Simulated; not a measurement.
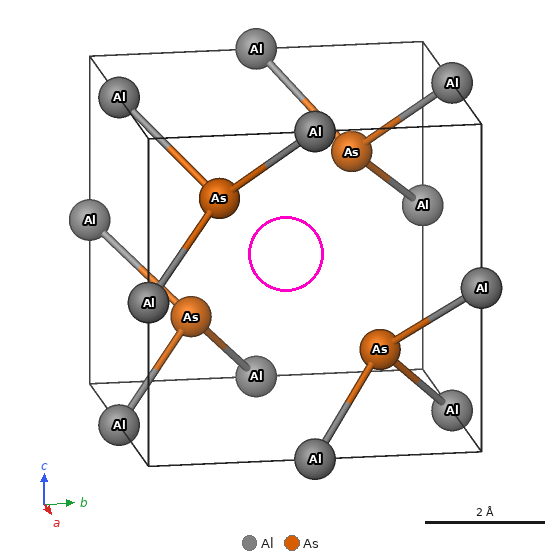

Drawn in the ball-and-stick manner and seen slightly off an axis. The frame is the supercell; atoms at its boundary are shown with their periodic copies. The host is AlAs, in a cell of 8 sites, and the cell carries a charge of -2. A ring marks the defect's site.

Question: What imperfection does the supercell contain?

Answer: An aluminium vacancy. Around the empty site lie four As at about 2.4 Å.

Calculation details: DFT PBE, scalar-relativistic, plane waves, PAW; cutoff 420 eV, k-points on a 3×3×3 grid, Gaussian smearing of 0.01 eV, collinear spins.

Question: Does the cell have a net magnetic moment?

Answer: Yes, a net moment of 0.8 μB per cell in this solution, though bands are partly filled on the k-mesh, so it needn't be a moment of the defect.

The atoms were relaxed in the host's cell with DFT PBE, scalar-relativistic, plane waves, PAW.

The PBE relaxation behind this (7 atoms in its input) needed 4.8 s of wall time on 4 threads of Arm Neoverse V2, with a peak memory of 0.49 GiB. The machine was shared, so the time is rough. The program was a development build.
